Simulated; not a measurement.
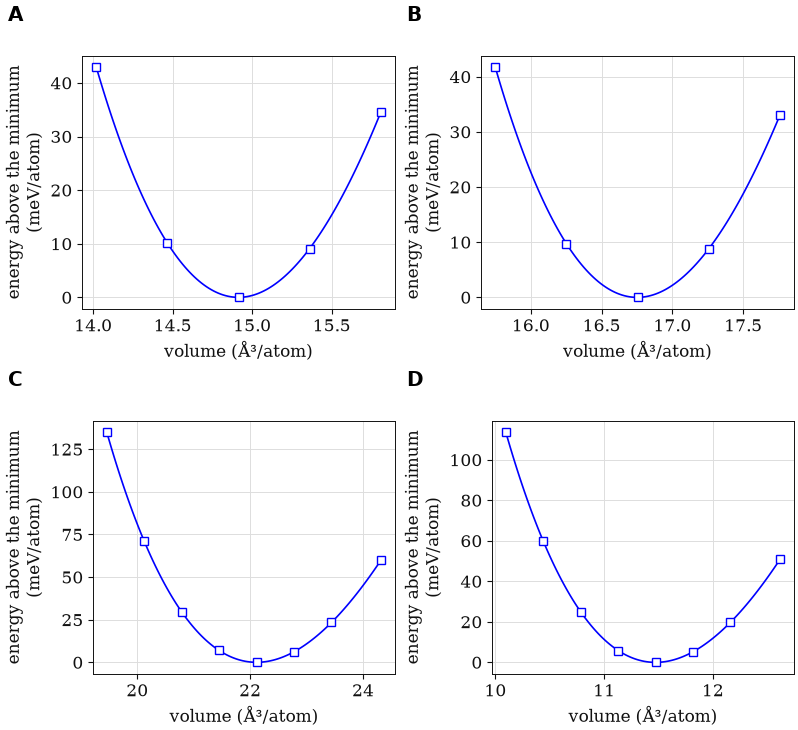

Each panel shows the energy above the minimum against volume for one of these solids: BiPd, P6_3/mmc (No. 194); YPt₃, Pm-3m (No. 221); ZnNi, Pm-3m (No. 221); ZrPRu, P-62m (No. 189).

Calculation: third-order Birch-Murnaghan fit to density functional energies at scaled volumes of the given relaxed cell, shape and atoms relaxed at each volume (as far as symmetry leaves them free); energies count from the fitted minimum; plane waves with PAW datasets, Γ-centred k mesh. Level: PBEsol, no spin polarisation.

**Which panel belongs to which solid?**

A is ZrPRu (energy above the minimum from 0.0 meV/atom to 42.9 meV/atom, V0 14.91 Å³/atom, B0 229 GPa); B is YPt₃ (energy above the minimum from 0.0 meV/atom to 41.7 meV/atom, V0 16.75 Å³/atom, B0 196 GPa); C is BiPd (energy above the minimum from 0.0 meV/atom to 134.9 meV/atom, V0 22.11 Å³/atom, B0 105 GPa); D is ZnNi (energy above the minimum from 0.0 meV/atom to 113.5 meV/atom, V0 11.47 Å³/atom, B0 172 GPa).

For ZnNi, limits of the calculation: no spin polarisation, a magnetic state may lie lower.

Cost: 26 of the runs behind this (inputs of 2 to 9 atoms) took 3 s to 2.4 min of wall time each (median 31 s), on 1 to 2 threads of various Arm Neoverse and Intel Xeon processors. The hosts were shared with other jobs. The program was a development build.
